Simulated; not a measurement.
# GaAs (F-43m): reference runs

Reference runs on GaAs: the cell as given and a disturbed copy.

All numbers are computed with an electronic-structure code; they aren't measurements. Logs are shortened: lines on timing, memory, paths and dates and some standing lists are left out, and cuts for length are marked.

**The experiment to reproduce.**

“Evidence of valence band perturbations in GaAsN/GaAs(001): A combined variable-angle spectroscopic ellipsometry and modulated photoreflectance investigation”, 2008, arxiv:0805.2212 reports, for a bulk crystal of GaAs at 300 K: band gap 1.418 ± 0.005 eV (direct).

The results are compared with them further down.

## Step 1: The crystal as given

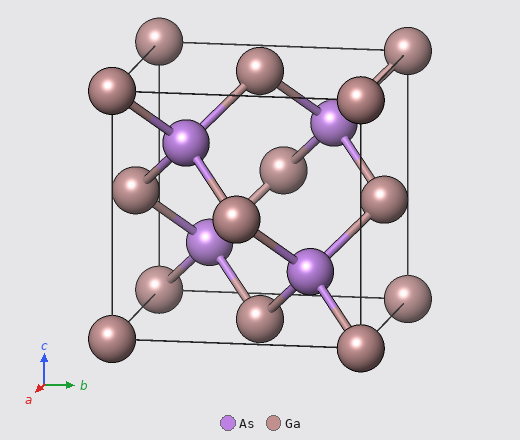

The structure, seen slightly off an axis (arsenic purple, gallium pink).

## Step 2: Single point, PBE

The input, input.yaml:

```yaml
crystal:
  lattice:
    - [0.0, 2.82685, 2.82685]
    - [2.82685, 0.0, 2.82685]
    - [2.82685, 2.82685, 0.0]
  atoms:
    - { symbol: As, position: [0.75, 0.75, 0.75] }
    - { symbol: Ga, position: [0.0, 0.0, 0.0] }
hamiltonian:
  xc: pbe
  pseudopotentials: { kind: paw }
kpoints:
  mp_grid: { grid: [8, 8, 8] }
scf:
  occupations: { method: fermi_dirac, width: 0.05 }
output:
  forces: true
  stress: true
  eigenvalues: true
```

Potentials or basis: built-in PAW.

On the command line:

```
dft run input.yaml --threads 1 --pin off --max-ram 2560MiB --backend cpu --events-out ev --progress --plain --runs-dir out
```

Log:

```text
Warning: RAYON_NUM_THREADS=1 ignored (pool sized by the plan → 1); use --threads N
Engine: dft, aarch64-unknown-linux-gnu
Pseudopotentials: kind: paw
Pseudopotential: As, paw, valence charge 15, recommended cutoff 420 eV (normal), As.paw
Pseudopotential: Ga, paw, valence charge 13, recommended cutoff 420 eV (normal), Ga.paw
Functional definition: PBE
  parameter kappa = 0.804
  parameter beta = 0.06672455060314922
  exchange = pbe_x(kappa = kappa, mu = beta*pi^2/3)
  correlation = pbe_c(beta = beta)
Crystal: 2 atoms, lattice volume = 45.179 Å³
Basis set: ecut = 420 eV, 893 PW (Γ), exchange–correlation on 54×54×54 points (8 copies of the dense FFT grid, shifted against one another)
Bands: 18, of which v1, the nominal top of the filled ones, is band 14 counted from 1 (13 counted from 0)
Symmetry: 24 space group operations
Space group: F-43m (ITA 216), of the structure as read, at distance tolerance 3.6e-5 Å
k-points: 29 of 512 (time reversal used)
Non-local potential: As, projectors of the file, l = 0: 2, l = 1: 2, l = 2: 3, l = 3: 1
Non-local potential: Ga, projectors of the file, l = 0: 2, l = 1: 2, l = 2: 3, l = 3: 1
PAW form: soft (Blöchl's): semilocal exchange-correlation on the pseudo side does not see the compensation charge
PAW one-centre angular grid: As, 590 points (default); XC on 64 Gauss nodes
PAW one-centre angular grid: Ga, 590 points (default); XC on 64 Gauss nodes
Initial density: superposition of atomic densities (neutral atoms: chi_scale 0, normalization atom), corrected by the library's trained network
Initial wavefunctions: pseudopotential atomic-orbital guess
Functional: x = pbe(κ = 0.804, μ = 0.2195149727645171), c = pbe(β = 0.06672455060314922)
SCF iter   1: F=—  HF=-8639.835146 eV  |F-HF|=—  |Δ(HF+E_count)|=         —  Δρ=1.75e-3  dr2=2.36e-3  ethr=1.77e-3  ⟨swp⟩=5.9  Hψ=2529  notcnv=0
preconditioner: auto → none  [insulator: Δε(μ)=0.507 eV  Ē_g=15.490 eV  σ=0.050 eV  W_gap=0.99  n_scr=14 (ndim 8)  ℏωp=23.4 eV  f_vac=0.086  D(μ)=0.00/eV (n_scr^D=0)  ε∞_Penn≈3.3]
SCF iter   2: F=—  HF=-8639.834118 eV  |F-HF|=—  |Δ(HF+E_count)|=   1.03e-3  Δρ=8.69e-4  dr2=3.17e-4  ethr=8.42e-6  ⟨swp⟩=2.0  Hψ=1039  notcnv=0
SCF iter   3: F=—  HF=-8639.834031 eV  |F-HF|=—  |Δ(HF+E_count)|=   8.67e-5  Δρ=2.67e-4  dr2=3.94e-5  ethr=1.13e-6  ⟨swp⟩=2.0  Hψ=783  notcnv=0
SCF iter   4: F=—  HF=-8639.834048 eV  |F-HF|=—  |Δ(HF+E_count)|=   1.65e-5  Δρ=1.34e-4  dr2=1.12e-5  ethr=1.41e-7  ⟨swp⟩=2.6  Hψ=785  notcnv=0
SCF iter   5: F=—  HF=-8639.834055 eV  |F-HF|=—  |Δ(HF+E_count)|=   6.96e-6  Δρ=3.79e-5  dr2=7.09e-7  ethr=3.99e-8  ⟨swp⟩=2.0  Hψ=638  notcnv=0
SCF iter   6: F=-8639.834055 eV  HF=-8639.834055 eV  |F-HF|=3.57e-10  |Δ(HF+E_count)|=   5.53e-7  Δρ=4.82e-6  dr2=1.83e-8  ethr=3.57e-10  ⟨swp⟩=5.3  Hψ=2391  notcnv=0
SCF 1 converged in 6 iterations: F = -8639.834055 eV  dr2 = 1.83e-8
SCF converged after 6 iterations
Free energy (F): -8639.834055 eV
Harris-Foulkes:  -8639.834055 eV  (|F-HF|=3.57e-10)
Internal energy: -8639.834030 eV  (E = F + TS)
E sigma→0 (E₀):  -8639.834043 eV
Entropy (-TS):   -0.000025 eV (-0.013 meV/atom)
Fermi energy:    8.471063 eV
--- Per-component energies (eV) ---
  E_band       = -311.943660
  E_kinetic    = 219.488614
  E_local      = -3915.502158  (includes V_loc(G=0)·N_el)
  E_nonlocal   = -245.780403
  E_hartree    = 1973.458157
  E_xc         = -148.501547
  E_vxc        = -137.537159  (∫ρ·V_xc dr)
  E_paw        = -3824.268769  (= ΣΔE_a)
  E_vpaw       = -179.532913  (= ΣTr[D̂ρ^β])
  E_aug_tail   = -0.000138  (compensation charges beyond the density's cutoff)
  E_ewald      = -2698.727786
  E_smearing   = -0.000025  (= −TS)
  E_closure    = -0.000000  (closes the sum)
  Σ components = -8639.834055   (vs F -8639.834055, Δ=0.00e0)
--- Forces (eV/Å), atoms counted from 1 ---
  atom   1  As     0.00000000    -0.00000000    -0.00000000
  atom   2  Ga    -0.00000000     0.00000000    -0.00000000
  max |Σ_I F_I| component: 2.20e-16 eV/Å
--- Stress (GPa, compression-positive) ---
        3.270605       0.000000      -0.000000
       -0.000000       3.270605       0.000000
       -0.000000       0.000000       3.270605
  P = ⅓ Tr σ = 3.2706 GPa (32.706 kbar)
--- Band table (eV; the first three rows and the last of 29) ---
  k-point 0: bands = ["-26.9503", "-26.9503", "-26.9503", "-26.9406", "-26.9406", "-6.5988", "-6.5988", "-6.5988", "-6.5199", "-6.5199", "-4.5435", "8.1841", "8.1841", "8.1841", "8.6997", "11.9233", "11.9233", "11.9233"]
  k-point 1: bands = ["-26.9503", "-26.9502", "-26.9502", "-26.9405", "-26.9405", "-6.6127", "-6.5953", "-6.5953", "-6.5201", "-6.5201", "-4.3607", "6.2225", "7.9485", "7.9485", "9.7759", "12.2707", "12.2707", "12.3830"]
  k-point 2: bands = ["-26.9502", "-26.9499", "-26.9499", "-26.9405", "-26.9405", "-6.6428", "-6.5875", "-6.5875", "-6.5197", "-6.5197", "-3.8508", "4.0492", "7.5071", "7.5071", "9.6371", "12.7887", "12.7887", "14.1408"]
  k-point 28: bands = ["-26.9500", "-26.9496", "-26.9485", "-26.9407", "-26.9399", "-6.6992", "-6.5671", "-6.5545", "-6.5306", "-6.5163", "-1.9853", "1.5602", "4.6533", "4.8464", "12.8072", "12.9081", "13.5996", "14.2334"]
```

Run time: 2.5 s. Hardware: 1 thread of Arm Neoverse V2, shared host; peak memory 0.31 GiB.

What came out:

```
Free energy            : -8639.8341 eV
Pressure               : 3.3 GPa
Band gap on the k mesh : 0.52 eV, direct
```

## Step 3: Single point, PBE (atoms moved at random, drawn with an rms of 0.05 Å)

Changes to input.yaml since step 2:

```diff
@@ -6,4 +6,4 @@
   atoms:
-    - { symbol: As, position: [0.75, 0.75, 0.75] }
-    - { symbol: Ga, position: [0.0, 0.0, 0.0] }
+    - { symbol: As, position: [0.757905, 0.739783, 0.759421] }
+    - { symbol: Ga, position: [0.009646, 0.00933, -0.020551] }
 hamiltonian:
```

Potentials or basis: built-in PAW.

On the command line:

```
dft run input.yaml --threads 1 --pin off --max-ram 2560MiB --backend cpu --events-out ev --progress --plain --runs-dir out
```

It took 16 s on 1 thread of Arm Neoverse V2, shared host; peak memory 0.48 GiB.

It converged, with:

```
Free energy            : -8639.7863 eV
Pressure               : 3.6 GPa
Largest force          : 0.888 eV/Å
Band gap on the k mesh : 0.20 eV, direct
```

Forces on the atoms (eV/Å):
```
As  -0.153 -0.710  0.511
Ga   0.153  0.710 -0.511
```

Stress tensor (GPa, compression positive):
```
 3.68 -1.52  2.11
-1.52  3.46  0.47
 2.11  0.47  3.57
```

Levels at points of the mesh, in eV from the valence-band top:
| k point | band 10 | band 11 | band 12 | band 13 | band 14 | band 15 | band 16 | band 17 | band 18 |
| --- | --- | --- | --- | --- | --- | --- | --- | --- | --- |
| (0.00, 0.00, 0.00) | -15.04 | -13.05 | -0.59 | -0.40 | 0.00 | 0.20 | 3.23 | 3.46 | 3.61 |
| (0.00, 0.00, -0.50) | -15.04 | -11.39 | -6.59 | -1.60 | -1.41 | 0.46 | 4.07 | 4.34 | 7.30 |
| (0.00, -0.50, 0.00) | -15.04 | -11.22 | -7.19 | -1.64 | -1.22 | 0.83 | 4.10 | 4.71 | 7.51 |
| (0.00, -0.50, -0.50) | -15.03 | -10.56 | -7.15 | -3.03 | -2.92 | 1.12 | 1.35 | 9.84 | 9.91 |
| (-0.50, 0.00, 0.00) | -15.04 | -11.29 | -6.97 | -1.72 | -1.18 | 0.69 | 3.95 | 4.72 | 7.43 |
| (-0.50, 0.00, -0.50) | -15.03 | -10.56 | -7.12 | -3.10 | -2.88 | 1.01 | 1.46 | 9.71 | 10.03 |
| (-0.50, -0.50, 0.00) | -15.03 | -10.56 | -7.13 | -3.07 | -2.90 | 1.06 | 1.41 | 9.76 | 9.99 |
| (-0.50, -0.50, -0.50) | -15.04 | -11.26 | -7.06 | -1.70 | -1.18 | 0.74 | 3.99 | 4.74 | 7.46 |

A k mesh can miss the band edges.

## Step 4: How close it comes

Step 2. Against the measured gap of GaAs, 1.418 eV (direct; 300 K; “Evidence of valence band perturbations in GaAsN/GaAs(001): A combined variable-angle spectroscopic ellipsometry and modulated photoreflectance investigation”, 2008, arxiv:0805.2212), the calculated 0.52 eV is off by -0.90 eV. Spin-orbit coupling on As, Ga is left out. The value is that of PBE on a finite k mesh, which can miss the band edges, without temperature or zero-point motion. Semilocal functionals fall short of measured gaps as a rule.
